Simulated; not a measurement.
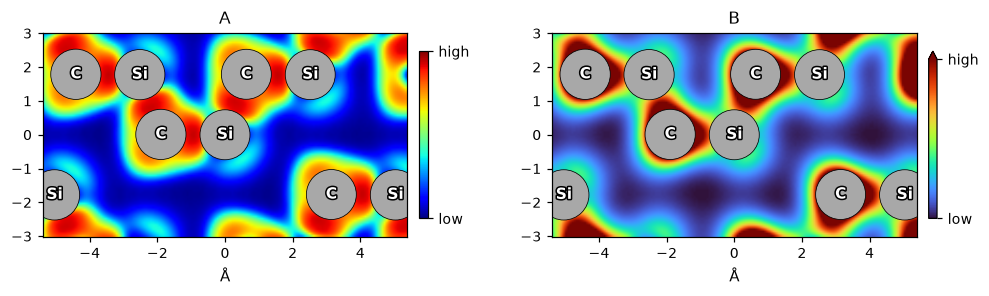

SiC: 2 fields on the (110) plane of the conventional cell, with unlabelled colour scales. Grey discs cover the atomic cores.

Space group P1; a cell that goes back to a database of computed crystals (as listed there, or changed since), not necessarily the ambient phase; not relaxed (largest force 0.9 eV/Å).

Level of theory: DFT r2SCAN, scalar-relativistic, plane waves, PAW.

```cif
data_structure
_symmetry_space_group_name_H-M 'P 1'
_symmetry_Int_Tables_number 1
_cell_length_a 3.0776
_cell_length_b 3.0776
_cell_length_c 10.0768
_cell_angle_alpha 90.000
_cell_angle_beta 90.000
_cell_angle_gamma 120.000
_cell_volume 82.65
loop_
_atom_site_label
_atom_site_type_symbol
_atom_site_fract_x
_atom_site_fract_y
_atom_site_fract_z
_atom_site_occupancy
Si1 Si 0.66204 0.32995 0.93784 1
Si2 Si 0.32871 0.66328 0.43784 1
Si3 Si 0.99548 0.99669 0.68789 1
Si4 Si 0.99548 0.99669 0.18789 1
C1 C 0.67718 0.34103 0.74980 1
C2 C 0.34384 0.67436 0.24980 1
C3 C 0.01087 0.00796 0.50046 1
C4 C 0.01087 0.00796 0.00046 1
```

> Which field does each panel show? The fields are: electron localisation function and valence pseudo-density.

Panel A: electron localisation function. Panel B: valence pseudo-density. From the grid: Si–C (1.87 Å): ρ is about 0.92 e/Å³ halfway; the ELF peaks at about 0.95 between the atoms, as expected for a shared electron pair. Si–C (1.89 Å): ρ at the midpoint is about 0.89 e/Å³; the ELF peaks at about 0.95 between the atoms; localised, covalent bonding.

Cost: the r2SCAN single point behind this (8 atoms in its input) needed 66 s of wall time on 2 threads of Intel Xeon Platinum 8375C (Ice Lake), with a peak memory of 0.98 GiB. The command was `dft run input.yaml --threads 2 --pin off --max-ram 5120MiB --backend cpu --events-out ev --progress --plain --runs-dir out`. The host was shared, and the program was a development build.
